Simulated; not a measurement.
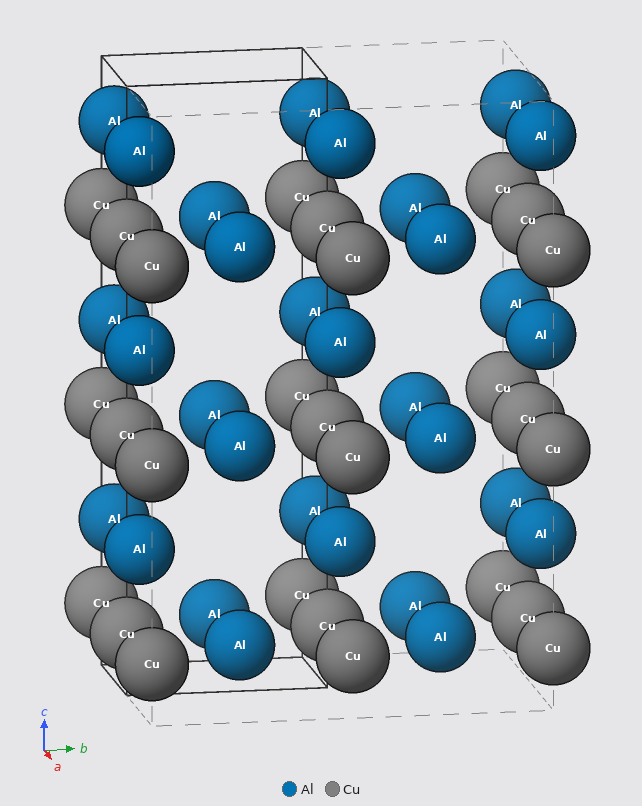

The figure gives a spheres-only picture of the atoms, viewed slightly off an axis. Shown are 2×2×1 repeats of the conventional unit cell, one of them outlined in solid lines.

Al2Cu, space group Pmm2 (No. 25), a = 2.85 Å, b = 4.08 Å, c = 12.50 Å, α = 90.00°, β = 90.00°, γ = 90.00°.

All computed values are from DFT PBEsol, scalar-relativistic, plane waves, PAW. Settings: E_cut = 420 eV, k-points about 0.14 Å⁻¹ apart, Gaussian smearing of 0.15 eV, no spin polarisation.

> How large a gap does the method give, if there is one?

No gap: in this calculation bands cross the Fermi level.

> Give the pressure and its sign.

The computed pressure is -1.4 GPa (stretched: it would shrink). The stress isn't hydrostatic: its largest component is 2.9 GPa in size.

Origin of the cell: a structure listed in the Materials Project. The crystal was then opened or pressed together across a cut. A calculation with the program used it as input.

At this level of theory the run's own cell isn't at rest (forces up to 0.9 eV/Å), so its distances can differ from those at equilibrium, the more so the softer the solid.

The PBEsol single point behind this (9 atoms in its input) took 56 s on 2 threads of Intel Xeon at 2.7 GHz, with a peak memory of 0.96 GiB. The command was `dft run input.yaml --threads 2 --pin off --max-ram 5120MiB --backend cpu --events-out ev --progress --plain --runs-dir out`. The host was shared, so the time is rough. The program was a development build.
